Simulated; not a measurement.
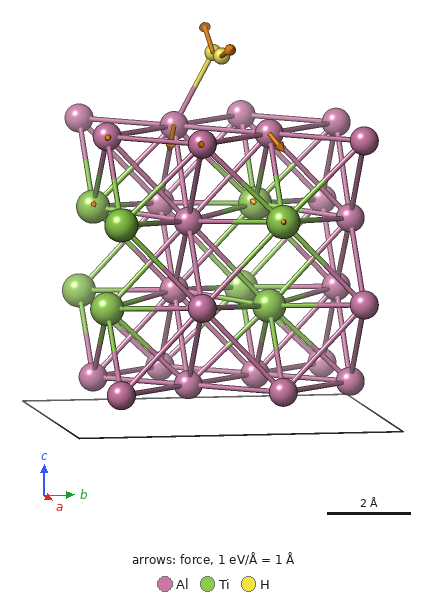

Starting geometry of a slab of composition Ti4Al12H (cut from the Cmmm phase) with the computed forces as orange arrows. Style: ball-and-stick. Shown: the cell of the calculation, outlined in the plane, without the vacuum (origin shifted), slightly off an axis.

Case: H2 put at a bridge Al-Al site. The slab is the (0 1 0) face of TiAl2 with H2 on it. 16 atoms are held fixed.

Computed with DFT PBE, scalar-relativistic, plane waves, PAW.

The input:
```yaml
crystal:
  lattice:
    - [7.8665414453, 0.0, 0.0]
    - [0.0, 8.0154941106, 0.0]
    - [0.0, 0.0, 25.0747359992]
  atoms:
    - { symbol: Al, position: [0.25, 0.0, 0.3389866198] }
    - { symbol: Al, position: [0.25, 0.5, 0.3389866198] }
    - { symbol: Al, position: [0.75, 0.0, 0.3389866198] }
    - { symbol: Al, position: [0.75, 0.5, 0.3389866198] }
    - { symbol: Al, position: [0.5, 0.25, 0.3389866198] }
    - { symbol: Al, position: [0.5, 0.75, 0.3389866198] }
    - { symbol: Al, position: [0.0, 0.25, 0.3389866198] }
    - { symbol: Al, position: [0.0, 0.75, 0.3389866198] }
    - { symbol: Ti, position: [0.5, 0.0, 0.4145827906] }
    - { symbol: Ti, position: [0.5, 0.5, 0.4145827906] }
    - { symbol: Ti, position: [0.0, 0.0, 0.4145827906] }
    - { symbol: Ti, position: [0.0, 0.5, 0.4145827906] }
    - { symbol: Al, position: [0.75, 0.25, 0.4227658128] }
    - { symbol: Al, position: [0.75, 0.75, 0.4227658128] }
    - { symbol: Al, position: [0.25, 0.25, 0.4227658128] }
    - { symbol: Al, position: [0.25, 0.75, 0.4227658128] }
    - { symbol: Al, position: [0.5, 0.25, 0.4988611816] }
    - { symbol: Al, position: [0.5, 0.75, 0.4988611816] }
    - { symbol: Al, position: [0.0, 0.25, 0.4988611816] }
    - { symbol: Al, position: [0.0, 0.75, 0.4988611816] }
    - { symbol: Ti, position: [0.75, 0.0, 0.5056031676] }
    - { symbol: Ti, position: [0.75, 0.5, 0.5056031676] }
    - { symbol: Ti, position: [0.25, 0.0, 0.5056031676] }
    - { symbol: Ti, position: [0.25, 0.5, 0.5056031676] }
    - { symbol: Al, position: [0.5, 0.0, 0.5832137864] }
    - { symbol: Al, position: [0.5, 0.5, 0.5832137864] }
    - { symbol: Al, position: [0.0, 0.0, 0.5832137864] }
    - { symbol: Al, position: [0.0, 0.5, 0.5832137864] }
    - { symbol: Al, position: [0.75, 0.25, 0.5833062954] }
    - { symbol: Al, position: [0.75, 0.75, 0.5833062954] }
    - { symbol: Al, position: [0.25, 0.25, 0.5833062954] }
    - { symbol: Al, position: [0.25, 0.75, 0.5833062954] }
    - { symbol: H, position: [0.375, 0.375, 0.6550916973] }
    - { symbol: H, position: [0.2802315502, 0.3647653704, 0.6550916973] }
basis:
  ecutwfc: 420
kpoints:
  mp_grid: { grid: [4, 4, 1] }
hamiltonian:
  xc: pbe
scf:
  occupations: { method: gaussian, width: 0.1 }
output:
  forces: true
  eigenvalues: true
  write_density: true
  write_potential: true
  elf: true
  volumetric_format: npy
relax:
  adjacent_minimum: "off"
  f_tol: 0.03
  max_steps: 70
  constraints: [{ sites: [0, 1, 2, 3, 4, 5, 6, 7, 8, 9, 10, 11, 12, 13, 14, 15] }]
efield:
  axis: 3
  dipole_correction: true
  ramp_width: 0.04
```

Launched with:
```bash
dft run input.yaml --threads 4 --pin off --max-ram 10240MiB --backend cpu --events-out ev --progress --plain --runs-dir out
```

Is this structure relaxed? If not, where do the atoms go?

It isn't relaxed: the largest force vector, on H34, is 1.43 eV/Å. The final displacements have little in common with the starting forces (cosine between the two patterns 0.23). The energy falls by 0.599 eV per cell of the calculation in 21 accepted moves (24 points after the start). Largest force component: 1.3 eV/Å at the start, 0.02 eV/Å at the end. The line search rejected the trial step at point 14 of the run, counted from 0. 2 steps only repeated the SCF at the same geometry. The forces were under the threshold at step 13, but the run went on from there. The atom that moves furthest is H34 (2.37 Å at 20° to the normal (+c side)). Largest moves by element: H 2.37 Å, Al 0.01 Å, Ti 0.01 Å. The cell stays as it was. Among the contacts that change: Al31–H34 2.035 → 4.390 Å, Al17–Al29 2.890 → 2.884 Å, Al17–Al25 2.914 → 2.909 Å, Ti21–Al29 2.795 → 2.790 Å. Cost: 15 min on 4 threads of Intel(R) Xeon(R) 6975P-C (Granite Rapids), with other jobs on the host, peak memory 4.3 GiB.

Limits of the set-up: the periodic images lie only 7.9 Å apart, so the values are limited by the cell's size.
